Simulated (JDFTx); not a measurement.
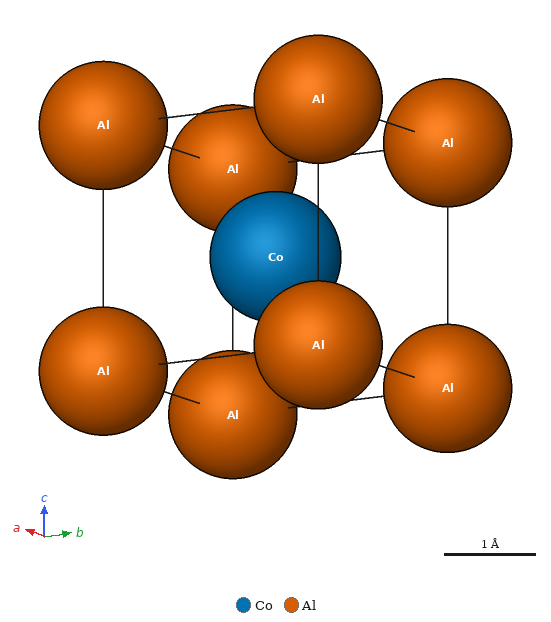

*The structure (spheres-only view of the cell of the calculation, seen at an oblique angle).*

## AlCo: single-point calculation at one volume of an equation of state

- system: AlCo (Pm-3m, 2 atoms in the cell)
- method: Kohn-Sham DFT of a periodic cell, PBE, PseudoDojo-SR-PBE-0.5-standard, spin-polarised (JDFTx 1.7.0 (patched build))

The structure derives from a Materials Project entry. It belongs to a series of runs on one base structure; here: volume scaled by 0.94.

**The input**
```
lattice \
    5.2191367325     0.0000000000     0.0000000000 \
    0.0000000000     5.2191367325     0.0000000000 \
    0.0000000000     0.0000000000     5.2191367325
coords-type Lattice
ion Co     0.5000000000     0.5000000000     0.5000000000 1
ion Al     0.0000000000     0.0000000000     0.0000000000 1

ion-species pseudo/Co.upf
ion-species pseudo/Al.upf
elec-cutoff 48 384
elec-ex-corr gga-PBE
kpoint-folding 9 9 9
elec-smearing Fermi 0.0018374661
elec-n-bands 17
spintype z-spin
initial-magnetic-moments Co 2
elec-initial-magnetization 2 no
electronic-SCF nIterations 100 energyDiffThreshold 1e-09
electronic-minimize nIterations 30 energyDiffThreshold 1e-7
forces-output-coords Cartesian

dump-name run.$VAR
dump End Ecomponents EigStats BandEigs Kpoints Forces Stress
```

Run on 1 thread of Arm Neoverse V1, 24 GiB of memory available, shared host.

Launch command:
```bash
jdftx -c 1 -i AlCo.in -o AlCo.out
```

**Output**
```
*************** JDFTx 1.7.0 (patched build) ***************

Input parsed successfully to the following command list (including defaults):
[... the input with its defaults ...]

---------- Setting up symmetries ----------

Found 48 point-group symmetries of the bravais lattice
Found 48 space-group symmetries with basis
Applied RMS atom displacement 0 bohrs to make symmetries exact.

---------- Initializing the Grid ----------
R =
[      5.21914            0            0  ]
[            0      5.21914            0  ]
[            0            0      5.21914  ]
unit cell volume = 142.166
G =
[    1.20387          0          0  ]
[          0    1.20387          0  ]
[          0          0    1.20387  ]
Minimum fftbox size, Smin = [  48  48  48  ]
Chosen fftbox size, S = [  48  48  48  ]

---------- Initializing tighter grid for wavefunction operations ----------
R =
[      5.21914            0            0  ]
[            0      5.21914            0  ]
[            0            0      5.21914  ]
unit cell volume = 142.166
G =
[    1.20387          0          0  ]
[          0    1.20387          0  ]
[          0          0    1.20387  ]
Minimum fftbox size, Smin = [  36  36  36  ]
Chosen fftbox size, S = [  36  36  36  ]

---------- Exchange Correlation functional ----------
Initalized PBE GGA exchange.
Initalized PBE GGA correlation.

---------- Setting up pseudopotentials ----------
Width of ionic core gaussian charges (only for fluid interactions / plotting) set to 0

Reading pseudopotential file 'pseudo/Co.upf':
  'Co' pseudopotential, 'PBE' functional
  Generated using ONCVPSP code by D. R. Hamann
  17 valence electrons, 4 orbitals, 6 projectors, 1001 radial grid points, with lMax = 2
    3S    l: 0   occupation:  2.0   eigenvalue: -3.763303
    3P    l: 1   occupation:  6.0   eigenvalue: -2.412101
    3D    l: 2   occupation:  7.0   eigenvalue: -0.301498
    4S    l: 0   occupation:  2.0   eigenvalue: -0.201022
  Core radius for overlap checks: 1.60 bohrs.

Reading pseudopotential file 'pseudo/Al.upf':
  'Al' pseudopotential, 'PBE' functional
  Generated using ONCVPSP code by D. R. Hamann
  3 valence electrons, 2 orbitals, 6 projectors, 1001 radial grid points, with lMax = 2
    3S    l: 0   occupation:  2.0   eigenvalue: -0.284914
    3P    l: 1   occupation:  1.0   eigenvalue: -0.099668
  Core radius for overlap checks: 1.74 bohrs.

Initialized 2 species with 2 total atoms.

Folded 1 k-points by 9x9x9 to 729 k-points.

---------- Setting up k-points, bands, fillings ----------
Reduced to 35 k-points under symmetry.
Computing the number of bands and number of electrons
Calculating initial fillings.
nElectrons:  20.000000   nBands: 17   nStates: 70

----- Setting up reduced wavefunction bases (one per k-point) -----
average nbasis = 2258.067 , ideal nbasis = 2258.145

---------- Setting up ewald sum ----------
Optimum gaussian width for ewald sums = 1.854971 bohr.
Real space sum over 1331 unit cells with max indices [  5  5  5  ]
Reciprocal space sum over 2197 terms with max indices [  6  6  6  ]

---------- Allocating electronic variables ----------
Initializing wave functions:  linear combination of atomic orbitals
Note: number of bands (17) exceeds available atomic orbitals (14)
Co (M=2) pseudo-atom majority spin occupations:   s ( 1 0.5 )  p ( 3 )  d ( 5 )
Co (M=2) pseudo-atom minority spin occupations:   s ( 1 0 )  p ( 3 )  d ( 3.5 )
Al pseudo-atom occupations:   s ( 2 )  p ( 1 )
	FillingsUpdate:  mu: +1.403768973  nElectrons: 20.000000  magneticMoment: [ Abs: 0.02534  Tot: +0.00910 ]
LCAOMinimize: Iter:   0  F: -141.0910351911797136  |grad|_K:  1.156e-02  alpha:  1.000e+00
	FillingsUpdate:  mu: +1.389451119  nElectrons: 20.000000  magneticMoment: [ Abs: 0.06879  Tot: +0.06614 ]
LCAOMinimize: Iter:   1  F: -141.4045123317009143  |grad|_K:  1.224e-02  alpha:  1.121e-01  linmin: -3.619e-02  cgtest:  8.282e-01
LCAOMinimize: 	Wrong curvature in test step, increasing alphaT to 3.364311e-01.
[... 40 lines of inner loops ...]
LCAOMinimize: Iter:  16  F: -144.5323004275779795  |grad|_K:  4.752e-06  alpha:  4.625e-01  linmin: -2.171e-06  cgtest:  5.064e-04
	FillingsUpdate:  mu: +0.642845575  nElectrons: 20.000000  magneticMoment: [ Abs: 0.06270  Tot: +0.02409 ]
LCAOMinimize: Iter:  17  F: -144.5323006441459768  |grad|_K:  2.825e-06  alpha:  9.487e-01  linmin:  3.959e-04  cgtest: -9.359e-03
LCAOMinimize: Converged (|Delta F|<1.000000e-06 for 2 iters).

-------- Electronic minimization -----------
Will mix electronic density at each iteration.
	FillingsUpdate:  mu: +0.642845575  nElectrons: 20.000000  magneticMoment: [ Abs: 0.06270  Tot: +0.02409 ]
	FillingsUpdate:  mu: +0.635356278  nElectrons: 20.000000  magneticMoment: [ Abs: 0.06270  Tot: +0.02409 ]
SCF: Cycle:  0   F: -144.541427568938246   dF: -9.127e-03   |Residual|: 2.571e-01   |deigs|: 4.354e-01
	FillingsUpdate:  mu: +0.557399131  nElectrons: 20.000000  magneticMoment: [ Abs: 0.03712  Tot: +0.01353 ]
SCF: Cycle:  1   F: -144.476666312492569   dF: +6.476e-02   |Residual|: 3.043e-01   |deigs|: 7.700e-02
	FillingsUpdate:  mu: +0.604627660  nElectrons: 20.000000  magneticMoment: [ Abs: 0.02876  Tot: +0.01296 ]
SCF: Cycle:  2   F: -144.618188533834086   dF: -1.415e-01   |Residual|: 2.526e-02   |deigs|: 4.591e-02
	FillingsUpdate:  mu: +0.604906678  nElectrons: 20.000000  magneticMoment: [ Abs: 0.00353  Tot: -0.00152 ]
SCF: Cycle:  3   F: -144.618262907400492   dF: -7.437e-05   |Residual|: 9.827e-03   |deigs|: 1.323e-03
	FillingsUpdate:  mu: +0.603187334  nElectrons: 20.000000  magneticMoment: [ Abs: 0.00098  Tot: +0.00048 ]
SCF: Cycle:  4   F: -144.618385820632483   dF: -1.229e-04   |Residual|: 1.004e-03   |deigs|: 1.449e-03
	FillingsUpdate:  mu: +0.603229979  nElectrons: 20.000000  magneticMoment: [ Abs: 0.00048  Tot: +0.00004 ]
SCF: Cycle:  5   F: -144.618387075775189   dF: -1.255e-06   |Residual|: 4.466e-04   |deigs|: 1.172e-04
	FillingsUpdate:  mu: +0.603282932  nElectrons: 20.000000  magneticMoment: [ Abs: 0.00014  Tot: +0.00002 ]
SCF: Cycle:  6   F: -144.618387455878803   dF: -3.801e-07   |Residual|: 9.460e-05   |deigs|: 8.912e-05
	FillingsUpdate:  mu: +0.603279238  nElectrons: 20.000000  magneticMoment: [ Abs: 0.00010  Tot: +0.00003 ]
SCF: Cycle:  7   F: -144.618387517325431   dF: -6.145e-08   |Residual|: 7.614e-05   |deigs|: 6.008e-05
	FillingsUpdate:  mu: +0.603279003  nElectrons: 20.000000  magneticMoment: [ Abs: 0.00006  Tot: +0.00002 ]
SCF: Cycle:  8   F: -144.618387540034121   dF: -2.271e-08   |Residual|: 4.705e-05   |deigs|: 4.910e-05
	FillingsUpdate:  mu: +0.603284073  nElectrons: 20.000000  magneticMoment: [ Abs: 0.00001  Tot: +0.00000 ]
SCF: Cycle:  9   F: -144.618387548761007   dF: -8.727e-09   |Residual|: 5.955e-06   |deigs|: 1.460e-04
	FillingsUpdate:  mu: +0.603285446  nElectrons: 20.000000  magneticMoment: [ Abs: 0.00001  Tot: +0.00000 ]
SCF: Cycle: 10   F: -144.618387551116939   dF: -2.356e-09   |Residual|: 3.684e-06   |deigs|: 4.493e-05
	FillingsUpdate:  mu: +0.603285008  nElectrons: 20.000000  magneticMoment: [ Abs: 0.00001  Tot: +0.00000 ]
SCF: Cycle: 11   F: -144.618387551758758   dF: -6.418e-10   |Residual|: 2.062e-06   |deigs|: 1.940e-05
	FillingsUpdate:  mu: +0.603284547  nElectrons: 20.000000  magneticMoment: [ Abs: 0.00000  Tot: -0.00000 ]
SCF: Cycle: 12   F: -144.618387551968397   dF: -2.096e-10   |Residual|: 8.917e-07   |deigs|: 2.721e-05
SCF: Converged (|Delta E|<1.000000e-09 for 2 iters).

Setting wave functions to eigenvectors of Hamiltonian

# Stress tensor in Cartesian coordinates [Eh/a0^3]:
[  -0.00071531            0            0  ]
[            0  -0.00071531            0  ]
[            0            0  -0.00071531  ]

# Ionic positions in lattice coordinates:
ion Co   0.500000000000000   0.500000000000000   0.500000000000000 1
ion Al   0.000000000000000   0.000000000000000   0.000000000000000 1

# Forces in Cartesian coordinates:
force Co  -0.000000000000000  -0.000000000000000  -0.000000000000000 1
force Al  -0.000000000000000  -0.000000000000000  -0.000000000000000 1

# Energy components:
   Eewald =      -88.8376914953808949
       EH =       50.3982672828935492
     Eloc =     -138.2203159889467656
      Enl =      -18.4155627749331856
      Exc =      -29.2723788620635474
 Exc_core =       10.7742257819888216
       KE =       68.9552014478802846
-------------------------------------
     Etot =     -144.6182546085617275
       TS =        0.0001329434066769
-------------------------------------
        F =     -144.6183875519683966

IonicMinimize: Iter:   0  F: -144.618387551968397  |grad|_K:        nan
IonicMinimize: None of the convergence criteria satisfied after 0 iterations.

#--- Lowdin population analysis ---
# oxidation-state Co +0.413
# magnetic-moments Co +0.000
# oxidation-state Al -0.234
# magnetic-moments Al +0.000

Dumping 'run.eigStats' ...
	eMin: -2.884575 at state 0 ( [ +0.000000 +0.000000 +0.000000 ] spin 1 )
	HOMO: +0.601144 at state 59 ( [ +0.111111 +0.444444 +0.444444 ] spin -1 )
	mu  : +0.603285
	LUMO: +0.608136 at state 13 ( [ +0.000000 +0.333333 +0.444444 ] spin 1 )
	eMax: +1.438925 at state 0 ( [ +0.000000 +0.000000 +0.000000 ] spin 1 )
	HOMO-LUMO gap: +0.006992
	Optical gap  : +0.029475 at state 33 ( [ +0.333333 +0.444444 +0.444444 ] spin 1 )
Done!
```

**Summary**

- outcome: converged
- space group (tolerance 0.01 Å): Pm-3m (221)
- electrons treated: 20
- free energy: −3935.2668 eV
- Fermi energy: 16.416 eV
- gap on the k-point mesh: none (metallic)
- net moment of the cell: 0.00 μB
- integrated absolute moment: 0.00 μB
- pressure: 21.05 GPa
- largest force (length of the vector): under 0.001 eV/Å
- wall time: 2.8 min
- peak memory: 0.18 GiB

**Notes**

The cell is under a pressure of 21 GPa at this level, so it is not at its volume of zero pressure.
